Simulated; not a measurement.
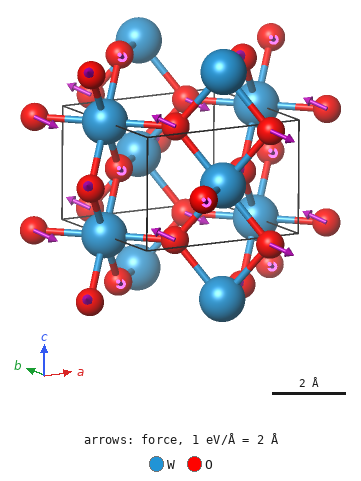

Starting geometry of crystalline WO₂ (set up in P2_1/c) (coarse preliminary run) with the computed forces as purple arrows. A ball-and-stick model of the cell of the calculation, reduced to other axes, seen from a free direction. Lengths and directions refer to the drawn axes.

These are results of DFT PBE, scalar-relativistic, plane waves, PAW, not measurements. Settings: plane-wave cutoff 420 eV; k-point mesh 6 × 4 × 4; occupations gaussian; smearing width 0.1 eV; collinear spin; cell and atoms relaxed; force threshold 0.04 eV/Å; at most 70 steps.

**What follows when this structure is relaxed?**

It isn't relaxed: the largest force vector, on O atoms, is 0.39 eV/Å. The atoms end up moving mostly along the starting forces (cosine between the two patterns 0.96). The energy falls by 299 meV per atom in 6 accepted moves (8 points after the start). The largest force component goes from 0.29 to 0.00049 eV/Å. The pressure goes from −18.80 to 0.01 GPa. At 2 points the geometry stayed and the basis and grid were re-selected for the new cell (energy shift of 0.7 meV per atom at most each time). The largest moves relative to the cell, 0.14 Å, are those of O atoms. W stays in place. The drawn cell changes as follows: a 4.805 → 5.009 Å (+4.3 %), b 4.837 → 5.000 Å (+3.4 %), c 3.213 → 2.687 Å (−16.4 %), β 89.6° → 90.0°; the volume changes by −9.9 %. Among the contacts that change: W–W 3.213 → 2.687 Å, O–W 2.125 → 2.056 Å, O–W 2.039 → 1.983 Å, O–W 2.097 → 2.055 Å. Among the angles between lasting bonds that change: O–W–O 80.9° → 98.4°, W–O–W 99.1° → 81.6°, O–W–O 99.1° → 81.6°. The space group (tolerance 0.01 Å) goes from P2_1/c (No. 14) to P4_2/mnm (No. 136). The program noted that the starting moments weren't kept. The run may lie on a higher electronic state than the lowest, so the end point isn't shown to be the ground-state structure. The run took 4.7 min on 1 thread of Arm Neoverse V1 (shared host), peak memory 0.71 GiB.
